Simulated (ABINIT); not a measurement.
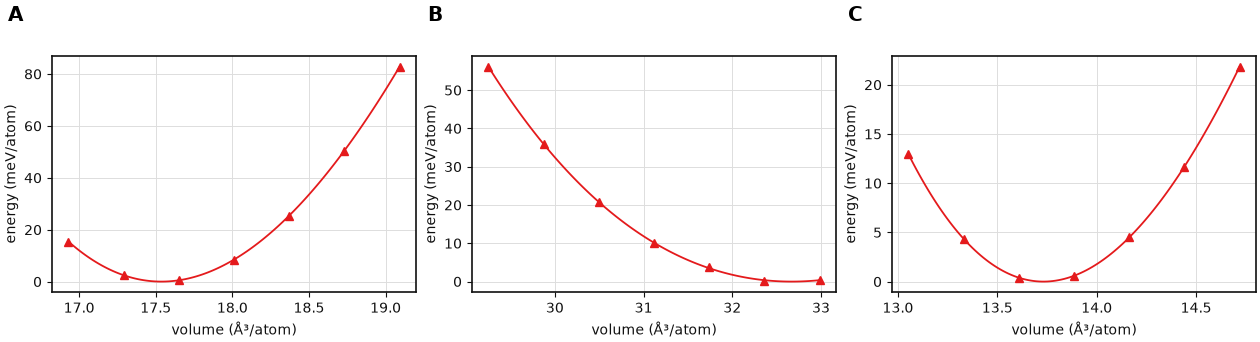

Each panel shows the energy against volume for one of these solids: Bi, Im-3m (No. 229); CaO, Fm-3m (No. 225); Ta, Im-3m (No. 229).

Calculation (ABINIT 10.8.3): plane-wave DFT, no spin polarisation; energies at scaled volumes of the given cell, shape and fractions fixed, counted from the fit's minimum, third-order Birch-Murnaghan fit. Level: BLYP with D3.

Match the panels to the solids.

A is Ta (energy from 0.44 meV/atom to 82.82 meV/atom, V0 17.54 Å³/atom, B0 222 GPa); B is Bi (energy from 0.22 meV/atom to 56.07 meV/atom, V0 32.67 Å³/atom, B0 39.9 GPa); C is CaO (energy from 0.40 meV/atom to 21.84 meV/atom, V0 13.73 Å³/atom, B0 112 GPa).

For Bi, limits of the calculation: pressures at fixed basis lie under the slope of the energies; spin-orbit coupling left out, heavy elements; the cutoff is too low for a sound stress, which is left out.

For CaO, limits of the calculation: pressures at fixed basis lie under the slope of the energies.

For Ta, limits of the calculation: pressures at fixed basis lie under the slope of the energies.

Time and hardware: 3 timed runs behind this (BLYP+D3 equation of state) took 51 s to 2.3 min of wall time each, on one thread of various Arm Neoverse and Intel Xeon processors. Launch command: `abinit run.abi > log 2>&1`. The hosts were shared with other jobs, which can slow a run.
